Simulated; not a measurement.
## Energy of PtSe$_{2}$ along a shift of atoms along one path

System: PtSe$_{2}$ (3 atoms in the cell).
Method: DFT LDA+D3(BJ), scalar-relativistic, plane waves, PAW, PAW set soft_1, no spin polarisation.

The 6 runs differ only in the geometry, by a shift of atoms along one path in a fixed cell. The shift s is measured from run 4: Se2 moves along the Cartesian direction (0.00, −1.00, 0.00), and Se3 with it in fixed proportion. The structure derives from an entry of the Crystallography Open Database.

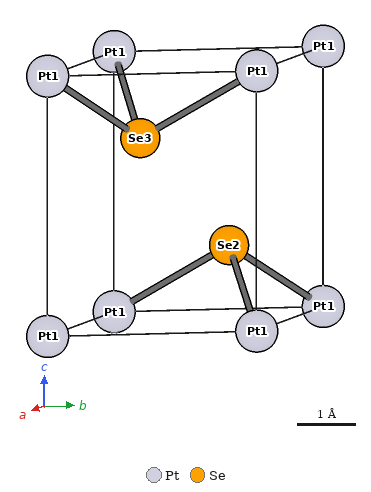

Figure 1. The structure of run 4 (ball-and-stick view of the cell of the calculation, seen slightly off an axis; atoms are numbered from 1 in the order of the input).

**Input of run 4**
```yaml
crystal:
  lattice:
    - [3.7150659741, 0.0, 0.0]
    - [-1.8575329871, 3.2173415103, 0.0]
    - [0.0, 0.0, 4.5588344719]
  atoms:
    - { symbol: Pt, position: [-0.0053827772, 0.0, 0.0] }
    - { symbol: Se, position: [0.3355838956, 0.6578705846, 0.274978214] }
    - { symbol: Se, position: [0.677713311, 0.3421294154, 0.725021786] }
basis:
  ecutwfc: 420
kpoints:
  mp_grid: { grid: [12, 12, 10] }
hamiltonian:
  xc: lda
  pseudopotentials: { kind: paw, paw: { folder: soft_1 } }
  dispersion: d3bj
scf:
  occupations: { method: gaussian, width: 0.15 }
output:
  forces: true
  stress: true
  eigenvalues: true
```

Command:
```bash
dft run input.yaml --threads 1 --pin off --max-ram 2048MiB --backend cpu --events-out ev --progress --plain --runs-dir out
```

Lattice vectors (Å) and fractional positions of run 4:
```
   3.715066    0.000000    0.000000
  -1.857533    3.217342    0.000000
   0.000000    0.000000    4.558834
Pt -0.005383  0.000000  0.000000
Se  0.335584  0.657871  0.274978
Se  0.677713  0.342129  0.725022
```

Run 3 differs from it as follows:
```diff
-    - { symbol: Se, position: [0.3355838956, 0.6578705846, 0.274978214] }
-    - { symbol: Se, position: [0.677713311, 0.3421294154, 0.725021786] }
+    - { symbol: Se, position: [0.3443799777, 0.6754627487, 0.274978214] }
+    - { symbol: Se, position: [0.668917229, 0.3245372513, 0.725021786] }
```

**Results, with one run withheld**

| run | shift s of Se2 (Å) | free energy per atom, from the lowest run given (meV) | pressure (GPa) | force along the path (eV/Å) |
| --- | --- | --- | --- | --- |
| 1 | −0.1133 | 16.08 | 0.97 | 1.170 |
| 2 | −0.0850 | 6.57 | 0.55 | 0.839 |
| 3 | −0.0566 | ? | ? | ? |
| 4 | 0.0000 | 0.00 | 0.26 | −0.461 |
| 5 | 0.0284 | 6.83 | 0.52 | −0.988 |
| 6 | 0.0567 | 18.75 | 0.95 | −1.543 |

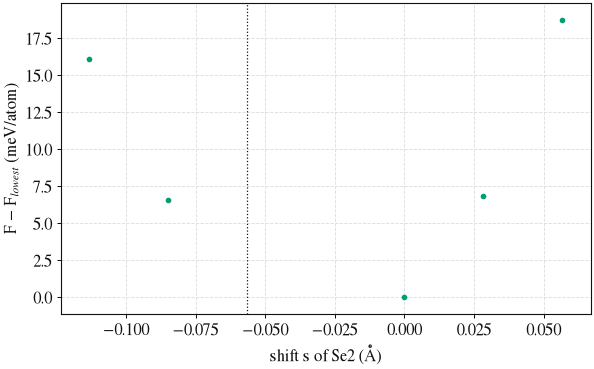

Figure 2. Free energy per atom of the runs given; the dotted line marks run 3.

Fit the runs given and predict run 3.

A cubic polynomial in the coordinate, fitted to the 5 runs given, misses them by at most 0.04 meV per atom. With x = s + 0.0226, it reads F = −1.9048 + 22.009 x + 2738.7 x² + 3407.9 x³ (meV per atom). At run 3 it gives 0.38 meV per atom, and the run itself gives 0.36. The slope of the fit gives a force −dF/ds of 0.457 eV/Å along the path (summed over the atoms that move), and the printed forces give 0.463 eV/Å. The fit has its minimum at s = −0.0266 Å.

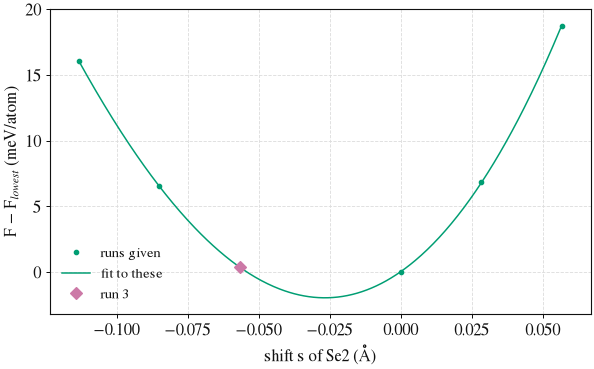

Figure 3. The fit and the withheld run.

**Output, shortened to warnings, some set-up lines, iterations and results (run 3)**
```
Warning: [file] the record states the generating functional pbe (its physics header spells it `PBE`), which answers neither for hamiltonian.xc's functional nor for the lda family's — results may be inconsistent (PPs are generated against a specific XC)
Warning: [file] the record states the generating functional pbe (its physics header spells it `PBE`), which answers neither for hamiltonian.xc's functional nor for the lda family's — results may be inconsistent (PPs are generated against a specific XC)
Warning: the engine holds no damping parameters fitted to this dispersion correction and functional, so the run takes those fitted to pbe (hamiltonian.dispersion, under Limitations)
Basis set: ecut = 420 eV, 1059 PW (Γ)
Symmetry: 2 space group operations
k-points: 398 of 1440 (time reversal used)
Initial density: superposition of atomic densities (chi_scale 0.1, normalization cell, long waves kept (reshape's long-wave potential 0.00 eV rms))
[...]
SCF iter   1: F=—  HF=-23015.840255 eV  |F-HF|=—  |Δ(HF+E_count)|=         —  Δρ=5.13e-2  dr2=6.99e-1  ethr=3.10e-3  ⟨swp⟩=5.0  Hψ=43705  notcnv=0
SCF iter   2: F=—  HF=-23015.679493 eV  |F-HF|=—  |Δ(HF+E_count)|=   1.61e-1  Δρ=2.50e-2  dr2=1.94e-1  ethr=1.40e-3  ⟨swp⟩=2.0  Hψ=16837  notcnv=0  defer=224
SCF iter   3: F=—  HF=-23015.630429 eV  |F-HF|=—  |Δ(HF+E_count)|=   4.91e-2  Δρ=8.46e-3  dr2=3.46e-2  ethr=3.87e-4  ⟨swp⟩=2.0  Hψ=13512  notcnv=0  defer=224
SCF iter   4: F=—  HF=-23015.621251 eV  |F-HF|=—  |Δ(HF+E_count)|=   9.18e-3  Δρ=1.39e-3  dr2=2.34e-3  ethr=6.92e-5  ⟨swp⟩=3.0  Hψ=21828  notcnv=0  defer=224
SCF iter   5: F=—  HF=-23015.620578 eV  |F-HF|=—  |Δ(HF+E_count)|=   6.73e-4  Δρ=8.06e-4  dr2=5.88e-4  ethr=4.68e-6  ⟨swp⟩=2.0  Hψ=20069  notcnv=0  defer=224
SCF iter   6: F=—  HF=-23015.620382 eV  |F-HF|=—  |Δ(HF+E_count)|=   1.96e-4  Δρ=2.38e-4  dr2=5.87e-5  ethr=1.18e-6  ⟨swp⟩=2.0  Hψ=20052  notcnv=0  defer=224
SCF iter   7: F=—  HF=-23015.620368 eV  |F-HF|=—  |Δ(HF+E_count)|=   1.39e-5  Δρ=4.59e-5  dr2=1.86e-6  ethr=1.17e-7  ⟨swp⟩=2.0  Hψ=15543  notcnv=0  defer=224
SCF iter   8: F=—  HF=-23015.620368 eV  |F-HF|=—  |Δ(HF+E_count)|=   3.16e-7  Δρ=1.93e-5  dr2=3.28e-7  ethr=3.73e-9  ⟨swp⟩=2.0  Hψ=20583  notcnv=0  defer=224
SCF iter   9: F=-23015.620368 eV  HF=-23015.620368 eV  |F-HF|=4.13e-9  |Δ(HF+E_count)|=   7.04e-8  Δρ=6.88e-6  dr2=2.19e-8  ethr=2.00e-10  ⟨swp⟩=7.2  Hψ=53296  notcnv=0
SCF 1 converged in 9 iterations: F = -23015.620368 eV  dr2 = 2.19e-8
SCF converged after 9 iterations
Free energy (F): -23015.620368 eV
Harris-Foulkes:  -23015.620368 eV  (|F-HF|=4.13e-9)
Internal energy: -23015.611705 eV  (E = F + TS)
E sigma→0 (E₀):  -23015.616037 eV
Entropy (-TS):   -0.008663 eV (-2.888 meV/atom)
Fermi energy:    14.707328 eV
--- Per-component energies (eV) ---
  E_band       = -897.071582
  E_kinetic    = 823.523672
  E_local      = -6513.906536  (includes V_loc(G=0)·N_el)
  E_nonlocal   = -488.337821
  E_hartree    = 3225.971020
  E_xc         = -403.101153
  E_vxc        = -455.567688  (∫ρ·V_xc dr)
  E_paw        = -13299.552155  (= ΣΔE_a)
  E_vpaw       = -714.721902  (= ΣTr[D̂ρ^β])
  E_aug_tail   = 0.000373  (compensation charges beyond the density's cutoff)
  E_ewald      = -6363.500421
  E_disp       = -1.607312  (pairwise vdW)
  E_core_change = 4.898628  (= ΣΔE_core)
  E_smearing   = -0.008663  (= −TS)
  E_closure    = 0.000000  (closes the sum)
  Σ components = -23015.620368   (vs F -23015.620368, Δ=0.00e0)
--- Forces (eV/Å), atoms counted from 1 ---
  atom   1  Pt     0.77748566     0.00000000    -0.00000000
  atom   2  Se    -0.38873983    -0.23170216     0.02508242
  atom   3  Se    -0.38873983     0.23170216    -0.02508242
  max |Σ_I F_I| component: 6.00e-6 eV/Å
--- Stress (GPa, compression-positive) ---
        0.955228       0.000000       0.000000
        0.000000      -0.418657      -1.310281
        0.000000      -1.310281       0.297636
  P = ⅓ Tr σ = 0.2781 GPa (2.781 kbar)
```

Notes on the run: the PAW datasets were made with another functional; the dispersion correction has no parameters fitted for this combination and takes those fitted for PBE. Spin–orbit coupling is left out, which matters for Pt.

Cost: 5 timed runs behind this (LDA+D3(BJ) single point; inputs of 3 atoms) took 61 to 67 s of wall time each (median 64 s), on one thread of Arm Neoverse V1. The hosts were shared with other jobs. The program was a development build.
